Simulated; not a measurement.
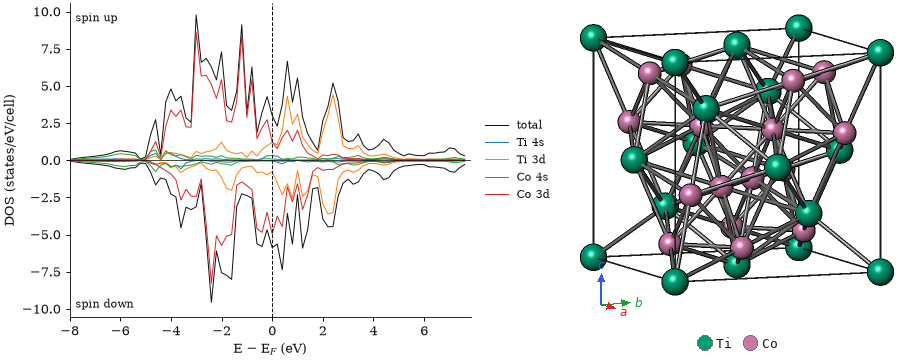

What does this figure show?

Density of states of TiCo2, space group Fd-3m, 6 atoms in the cell, beside the structure. Level of theory: DFT, PBE, all-electron LAPW, scalar-relativistic, spin-polarised, 7×7×7 k mesh, Fermi-Dirac smearing of 0.08 eV. Energies are counted from the Fermi level. The partial curves are projected on atomic shells. Spin-down states are drawn negative.

It is a metal. The density of states at the Fermi level is about 8.6 per eV and cell (mean within 0.25 eV), or 1.4 per atom. By projected weight, the states within 0.3 eV of the Fermi level are Co 3d (70 %) and Ti 3d (25 %). At the Fermi level spin up gives about 3.2 and spin down about 5.4 states per eV, a polarisation (up − down)/(up + down) of about −0.3. The two spin channels differ: the cell has a net moment of 2.2 μB, with spin up in the majority.

The run behind this (6 atoms in its input) needed 93 s of wall time on 2 threads (processor not recorded). The program was a development build.
